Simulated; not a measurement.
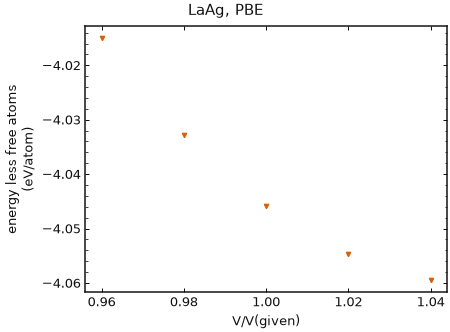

Plotted: energy less free atoms against V/V(given) for LaAg, space group Pm-3m (No. 221).

The given structure:
```xyz
2
Lattice="3.7600 0.0000 0.0000 0.0000 3.7600 0.0000 0.0000 0.0000 3.7600" Properties=species:S:1:pos:R:3 pbc="T T T"
La    1.8800    1.8800    1.8800
Ag    0.0000    0.0000    0.0000
```

Method: periodic Kohn-Sham DFT of a crystal at fixed atoms, scaled to the stated factor times the given cell; pressure positive in compression, energy less spherical unpolarised free atoms. Level: PBE.

method all-electron LAPW; relativity scalar; k mesh 9×9×9; occupations Fermi–Dirac; smearing width 0.08 eV; basis error target 0.25 (meV/atom); nucleus Gaussian.

V(given) is 26.58 Å³/atom.

From this curve and the settings, what does the calculation give for the pressure at the same points?

The pressure falls from 6.114 GPa at V/V(given) 0.96 to 0.925 GPa at 1.04.

| V/V(given) | pressure (GPa) |
| --- | --- |
| 0.96 | 6.114 |
| 0.98 | 4.619 |
| 1.00 | 3.264 |
| 1.02 | 2.036 |
| 1.04 | 0.925 |

Note: no spin-orbit coupling on heavy atoms; the volumes run don't bracket the minimum of the energy, so any equilibrium value is extrapolated.

Cost: 5 timed runs behind this (inputs of 2 atoms) needed 15 to 30 s of wall time each (median 16 s), on one thread (processor not recorded). The program was a development build.
